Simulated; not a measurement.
MoS$_{2}$: geometry relaxation (part 2 of 2)

Continued. System: MoS$_{2}$ (3 atoms in the cell). Method: DFT PBE+D3(BJ), scalar-relativistic, plane waves, PAW, no spin polarisation; cutoff 420 eV, 12×12×4 k-mesh, Gaussian smearing of 0.02 eV. The structure was made by swapping elements on the sites of another compound; it need not be a known phase. It belongs to a series of runs on one base structure; here: Se -> S, W -> Mo on all its sites, cell and atoms relaxed.

Geometry of the input (Å; fractional positions):
```
3.0683  0.0000  0.0000
-1.5342  2.6572  0.0000
0.0000  0.0000  6.5555
Mo 0.0000  0.0000  0.0000
S  0.3333  0.6667  0.2406
S  0.3333  0.6667  0.7594
```

**The program's output, continued**
```
SCF iter   1: F=—  HF=-6763.953349 eV  |F-HF|=—  |Δ(HF+E_count)|=         —  Δρ=1.13e-4  dr2=5.95e-7  ethr=3.44e-7  ⟨swp⟩=3.7  Hψ=8517  notcnv=0
preconditioner: auto → none  [insulator: Δε(μ)=1.207 eV  Ē_g=8.159 eV  σ=0.020 eV  W_gap=1.00  n_scr=10 (ndim 8)  ℏωp=20.8 eV  f_vac=0.089  D(μ)=0.00/eV (n_scr^D=0)  ε∞_Penn≈7.5]
SCF iter   2: F=—  HF=-6763.953402 eV  |F-HF|=—  |Δ(HF+E_count)|=   5.30e-5  Δρ=5.53e-5  dr2=1.48e-7  ethr=2.29e-9  ⟨swp⟩=2.1  Hψ=1709  notcnv=0
SCF iter   3: F=—  HF=-6763.953420 eV  |F-HF|=—  |Δ(HF+E_count)|=   1.82e-5  Δρ=2.54e-5  dr2=1.06e-6  ethr=5.67e-10  ⟨swp⟩=2.6  Hψ=1787  notcnv=0  recentre
SCF iter   4: F=—  HF=-6763.953420 eV  |F-HF|=—  |Δ(HF+E_count)|=   2.50e-9  Δρ=5.60e-6  dr2=4.39e-9  ethr=5.67e-10  ⟨swp⟩=2.9  Hψ=1760  notcnv=0
SCF iter   5: F=—  HF=-6763.953420 eV  |F-HF|=—  |Δ(HF+E_count)|=   1.57e-7  Δρ=1.54e-6  dr2=2.48e-10  ethr=1.69e-11  ⟨swp⟩=2.0  Hψ=1311  notcnv=0
SCF iter   6: F=-6763.953420 eV  HF=-6763.953420 eV  |F-HF|=1.36e-11  |Δ(HF+E_count)|=   8.97e-9  Δρ=1.53e-7  dr2=7.51e-12  ethr=1.00e-12  ⟨swp⟩=5.2  Hψ=3766  notcnv=0
SCF 6 converged in 6 iterations: F = -6763.953420 eV  dr2 = 7.51e-12
relax step   6: F+E_penalty+E_count = -6763.95342031 eV  Δ(F+E_penalty+E_count) = -4.318e-4 eV  max|allowed force component| = 1.167e-4 eV/Å  Δτ_max = 0.0000 Å  P = +0.003 GPa  Ω = 57.106 Å³  stress off target by 5.67e-3 GPa  SCF on the basis re-selected at this cell (its energy is not comparable with the rows above)  (6 SCF iters)
```

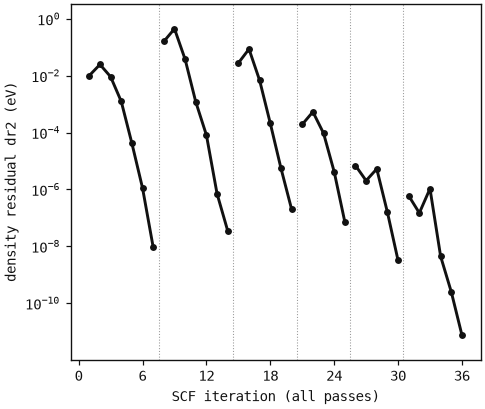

**Figure 1.** Convergence of the self-consistent field: density residual dr2 against the SCF iteration. The dotted lines part the SCF passes of the relaxation: geometry steps, rejected trials and re-solves on a re-selected basis. The 6 passes take 5 to 7 iterations each, 36 in all.

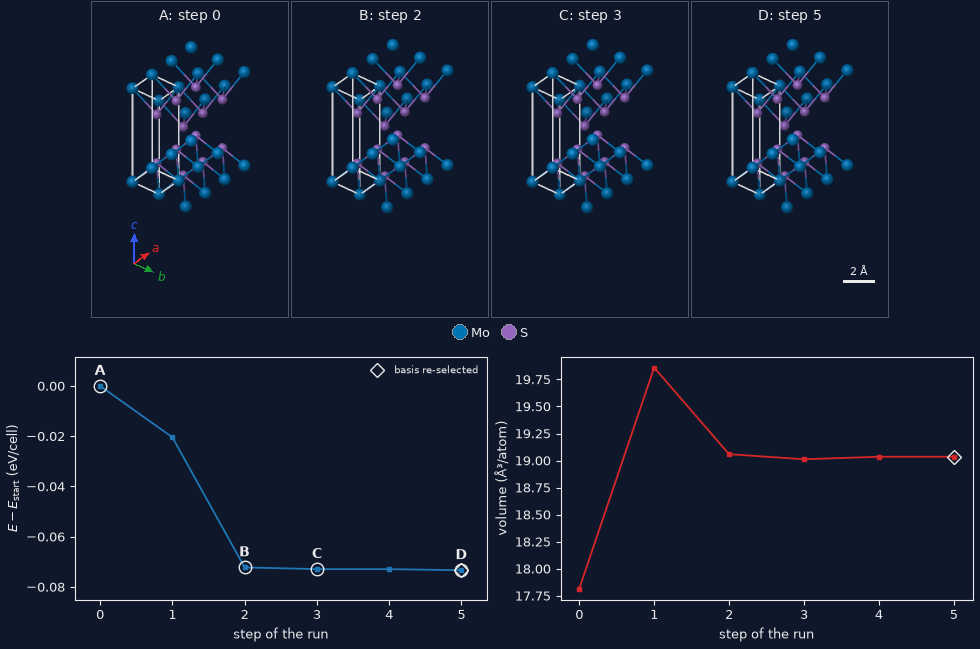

**Figure 2.** Frames of the relaxation (ball-and-stick view of the cell of the calculation, repeated 3 × 2 × 1, seen at an oblique angle) above the curves, on which the letters mark them (the first geometry is step 0 here and step 1 in the log).

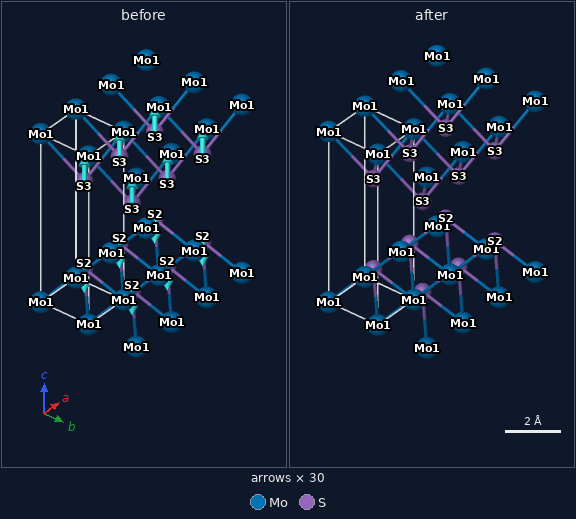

**Figure 3.** Before (left) and after (right) the relaxation, at one scale (ball-and-stick view of the cell of the calculation, repeated 3 × 2 × 1, seen at an oblique angle). The teal arrows give the displacements (without the part carried along by the change of the cell), magnified 30 times. The largest moves relative to the cell, 0.032 Å, are those of S2 and S3. Mo stays in place. The drawn cell changes as follows: a = b 3.068 → 3.149 Å (+2.6 %), c 6.555 → 6.648 Å (+1.4 %); the volume changes by +6.8 %. Among the contacts that change: Mo1–S2 2.372 → 2.400 Å. The space group stays P-6m2 (No. 187). After 4 geometry steps the energy has fallen by 72.9 meV per cell of the calculation. Largest force component: 0.32 eV/Å at the start, 0.00012 eV/Å at the end. The pressure goes from 7.13 to 0.00 GPa. A last SCF at the same geometry on a re-selected plane-wave basis shifts the energy by −0.4 meV per cell of the calculation. (Atoms are counted from 1 in the order of the input.)

```
basis re-selected at this cell: Δ(F+E_penalty+E_count) = -4.318e-4 eV, ΔP = +0.001 GPa vs the last step (what re-selecting the basis moved, of the pressure what is left beyond the Pulay correction that the steps carried, after the strain that the cell walked since its last selection, with what the two solves' SCF thresholds leave and, on support functions, any second-order correction that the steps lacked; it is no measure of the basis error at this ecutwfc). This SCF's stress stands 5.67e-3 GPa from its target on what of the cell is left free (relax.cell.stress_tol is 1.00e-1 GPa) and its largest allowed force component is 1.17e-4 eV/Å (relax.f_tol is 1.00e-2 eV/Å): within both
SCF converged after 6 iterations
Free energy (F): -6763.953420 eV
Harris-Foulkes:  -6763.953420 eV  (|F-HF|=1.36e-11)
Internal energy: -6763.953420 eV  (E = F + TS)
E sigma→0 (E₀):  -6763.953420 eV
Fermi energy:    10.280897 eV
--- Per-component energies (eV) ---
  E_band       = -181.858840
  E_kinetic    = 656.902676
  E_local      = -2315.273796  (includes V_loc(G=0)·N_el)
  E_nonlocal   = 199.242733
  E_hartree    = 918.051517
  E_xc         = -378.835286
  E_vxc        = -405.430209  (∫ρ·V_xc dr)
  E_paw        = -4401.582945  (= ΣΔE_a)
  E_vpaw       = -153.403268  (= ΣTr[D̂ρ^β])
  E_aug_tail   = 0.000039  (compensation charges beyond the density's cutoff)
  E_ewald      = -1441.265311
  E_disp       = -1.193048  (pairwise vdW)
  E_smearing   = -0.000000  (= −TS)
  E_closure    = 0.000000  (closes the sum)
  Σ components = -6763.953420   (vs F -6763.953420, Δ=0.00e0)
--- Forces (eV/Å), atoms counted from 1 ---
  atom   1  Mo    -0.00000000    -0.00000000    -0.00000000
  atom   2  S     -0.00000000     0.00000000     0.00011673
  atom   3  S     -0.00000000     0.00000000    -0.00011673
  max |Σ_I F_I| component: 4.51e-17 eV/Å
--- Stress (GPa, compression-positive) ---
        0.005666       0.000000      -0.000000
        0.000000       0.005666      -0.000000
       -0.000000      -0.000000      -0.003139
  P = ⅓ Tr σ = 0.0027 GPa (0.027 kbar)
--- Band table (eV; the first three rows and the last of 57) ---
  k-point 0: bands = ["-51.5839", "-25.7474", "-25.4977", "-25.4977", "-5.0121", "-3.5495", "3.2338", "6.6610", "6.6610", "7.8025", "7.8025", "8.1865", "8.7427", "12.1232", "12.1232", "12.2769", "12.2769"]
  k-point 1: bands = ["-51.5839", "-25.7474", "-25.4977", "-25.4977", "-4.9596", "-3.6428", "3.4924", "6.6656", "6.6656", "7.2836", "7.7933", "7.7933", "9.3809", "12.0820", "12.0820", "12.3319", "12.3319"]
  k-point 2: bands = ["-51.5839", "-25.7474", "-25.4977", "-25.4977", "-4.8999", "-3.7422", "3.8082", "6.6631", "6.6702", "6.6702", "7.7840", "7.7840", "9.6776", "12.0537", "12.0537", "12.3740", "12.3740"]
  k-point 56: bands = ["-51.5354", "-25.8084", "-25.7618", "-25.6525", "-2.7260", "-2.6506", "3.7000", "4.6222", "5.1555", "5.9415", "6.2016", "6.6241", "9.2791", "11.0383", "11.9833", "13.1500", "14.0671"]
--- Relaxed structure (5 steps of the walk, 5 accepted, 1 SCFs on fresh bases) ---
  F+E_penalty+E_count = -6763.95342031 eV   max|allowed force component| = 1.167e-4 eV/Å   (the final SCF, on the basis selected at the relaxed cell)
  cell:  # Å, volume = 57.1058 Å³
    - [3.149442893451645, 2.9630875771646304e-11, 0.0]
    - [-1.5747214467514836, 2.7274975534826766, 0.0]
    - [0.0, 0.0, 6.647860089443575]
  atoms:
    - { symbol: Mo, position: [3.0814879110195774e-33, -2.878355989888596e-17, 0.0] }
    - { symbol: S, position: [0.3333333333333332, 0.6666666666666664, 0.23568144801578939] }
    - { symbol: S, position: [0.3333333333333332, 0.6666666666666664, 0.7643185519842103] }
```

**Trajectory as extended XYZ (Å, eV, eV/Å), 6 frames, from step=1 to step=6**
```
3
Lattice="3.0683 0.0000 0.0000 -1.5342 2.6572 0.0000 0.0000 0.0000 6.5555" Properties=species:S:1:pos:R:3:forces:R:3 step=1 energy=-6763.88007 pressure_GPa=7.13
Mo    0.0000    0.0000    0.0000    0.0000   0.0000   0.0000
S     0.0000    1.7715    1.5770    0.0000   0.0000   0.3168
S     0.0000    1.7715    4.9785    0.0000   0.0000  -0.3168
3
Lattice="3.2177 0.0000 0.0000 -1.6089 2.7866 0.0000 0.0000 0.0000 6.6445" Properties=species:S:1:pos:R:3:forces:R:3 step=2 energy=-6763.90047 pressure_GPa=-1.50
Mo    0.0000    0.0000    0.0000    0.0000   0.0000   0.0000
S     0.0000    1.8578    1.5216    0.0000   0.0000   0.4644
S     0.0000    1.8578    5.1229    0.0000   0.0000  -0.4644
3
Lattice="3.1541 0.0000 0.0000 -1.5771 2.7316 0.0000 0.0000 0.0000 6.6363" Properties=species:S:1:pos:R:3:forces:R:3 step=3 energy=-6763.95229 pressure_GPa=0.22
Mo    0.0000    0.0000    0.0000    0.0000   0.0000   0.0000
S     0.0000    1.8210    1.5601    0.0000   0.0000   0.0975
S     0.0000    1.8210    5.0762    0.0000   0.0000  -0.0975
3
Lattice="3.1490 0.0000 0.0000 -1.5745 2.7271 0.0000 0.0000 0.0000 6.6418" Properties=species:S:1:pos:R:3:forces:R:3 step=4 energy=-6763.95298 pressure_GPa=0.12
Mo    0.0000    0.0000    0.0000    0.0000   0.0000   0.0000
S     0.0000    1.8181    1.5660    0.0000   0.0000   0.0158
S     0.0000    1.8181    5.0757    0.0000   0.0000  -0.0158
3
Lattice="3.1494 0.0000 0.0000 -1.5747 2.7275 0.0000 0.0000 0.0000 6.6479" Properties=species:S:1:pos:R:3:forces:R:3 step=5 energy=-6763.95299 pressure_GPa=0.00
Mo    0.0000    0.0000    0.0000    0.0000   0.0000   0.0000
S     0.0000    1.8183    1.5668    0.0000   0.0000   0.0003
S     0.0000    1.8183    5.0811    0.0000   0.0000  -0.0003
3
Lattice="3.1494 0.0000 0.0000 -1.5747 2.7275 0.0000 0.0000 0.0000 6.6479" Properties=species:S:1:pos:R:3:forces:R:3 step=6 energy=-6763.95342 pressure_GPa=0.00
Mo    0.0000    0.0000    0.0000    0.0000   0.0000   0.0000
S     0.0000    1.8183    1.5668    0.0000   0.0000   0.0001
S     0.0000    1.8183    5.0811    0.0000   0.0000  -0.0001
```

Time and hardware: the PBE+D3(BJ) cell relaxation behind this (3 atoms in its input) took 20 s on one thread of Intel Xeon 6975P-C (Granite Rapids), with a peak memory of 0.44 GiB. Command: `dft run input.yaml --threads 1 --pin off --max-ram 2560MiB --backend cpu --events-out ev --progress --plain --runs-dir out`. The host was shared with other jobs. The program was a development build.
